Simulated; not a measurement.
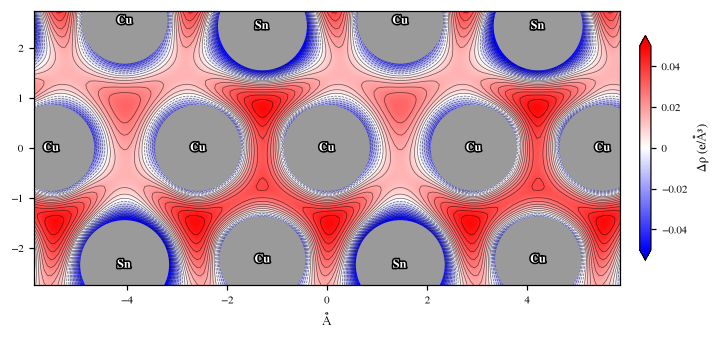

Figure. Cu3Sn. Bonding charge density, ρ(crystal) − Σ ρ(neutral atoms): a map on the (001) plane of the conventional cell, with grey discs over the atomic cores. Cores are masked to 0.9 Å (Cu) and 0.9 Å (Sn).

Space group P6_3/mmc. The cell comes from a database of computed structures, not from a measurement.

These are results of DFT r2SCAN, scalar-relativistic, plane waves, PAW, not measurements.

In a PAW calculation such maps are meaningful between the atoms, not at the nuclei.

```
Cu Sn
1.0
     5.50679    0.00000    0.00000
    -2.75340    4.76902    0.00000
     0.00000    0.00000    4.27269
Cu Sn
6 2
Direct
  0.15577 0.84423 0.75000
  0.31155 0.15577 0.25000
  0.84423 0.68845 0.25000
  0.15577 0.31155 0.75000
  0.68845 0.84423 0.75000
  0.84423 0.15577 0.25000
  0.33333 0.66667 0.25000
  0.66667 0.33333 0.75000
```

Where does charge go when the atoms form this crystal?

Cu–Cu (2.57 Å): Δρ is +0.03 e/Å³ at the midpoint.
Cu–Sn (2.73 Å): Δρ is +0.03 e/Å³ at the midpoint.
Over the whole cell, outside the masked cores, the largest gain, 0.05 e/Å³, lies 1.6 Å from a copper nucleus and 1.7 Å from a tin one, and the largest loss lies at the edge of the masked core of Sn.
In all about 0.22 e an atom is rearranged against the free atoms.

Cost: the run behind this (8 atoms in its input) took 2.3 min of wall time on 2 threads of Arm Neoverse N1, with a peak memory of 1 GiB. The command was `dft run input.yaml --threads 2 --pin off --max-ram 4096MiB --backend cpu --events-out ev --progress --plain --runs-dir out`. The host was shared with other jobs. The program was a development build.
